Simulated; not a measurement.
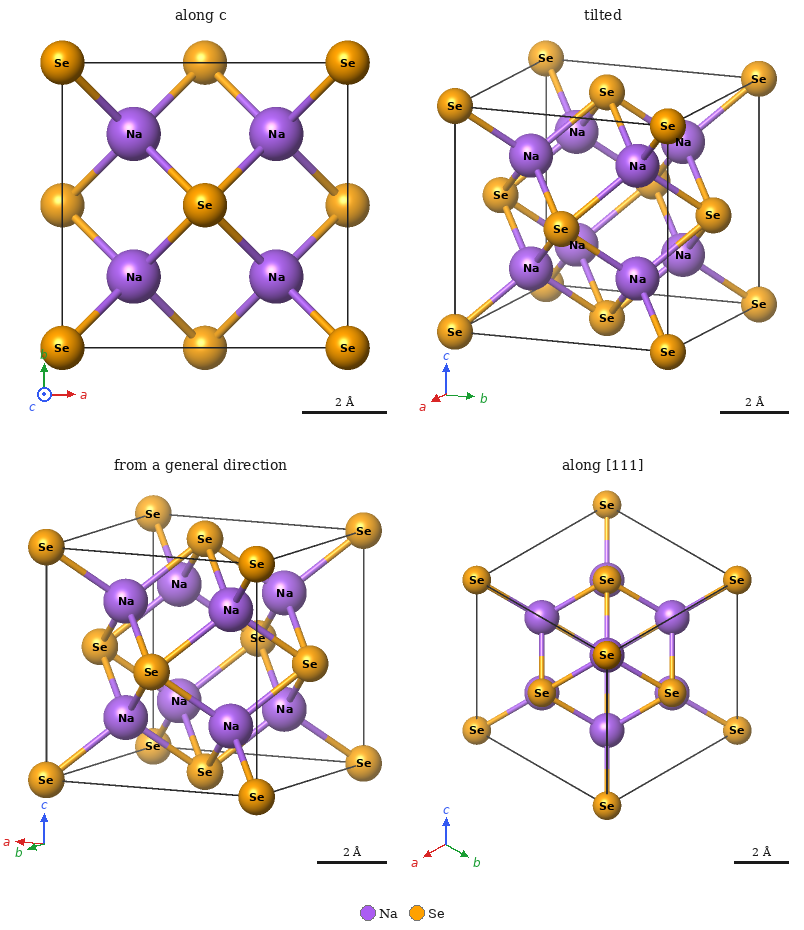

Ball-and-stick drawing of the structure, looking along the c axis, slightly off an axis, from a general direction and along [111]. The conventional unit cell is drawn as a box.

Cell parameters: a = 6.85 Å, b = 6.85 Å, c = 6.85 Å, α = 90.00°, β = 90.00°, γ = 90.00°.

Bonds shown: Na–Se up to 3.72 Å (cut-off distances).

**What composition does the cell have?**

Na2Se. The cell holds 8 Na, 4 Se, counting shared atoms by their share.

**State the lattice type.**

Face-centred cubic.

**Structure type?**

Antifluorite.

**What are the neighbours of Na?**

Four Se in a tetrahedral arrangement at about 3.0 Å.

**Is the bonded network molecular, chain-like, layered or three-dimensional?**

The bonds build a three-dimensional framework.

The structure was taken from a structure listed in the Materials Project, with elements exchanged, so it need not be a known form of the compound. Earlier steps of the study may have refined or changed the cell and positions. An electronic-structure calculation with the program was run on it.

Run time: the run behind this (3 atoms in its input, 3 SCF iterations) took 11 s (wall time) on one thread of Arm Neoverse N1. Command: `dft run input.yaml --threads 1 --pin off --max-ram 1331MiB --backend cpu --events-out ev --progress --plain --runs-dir out`. The host was shared with other jobs. The program was a development build.
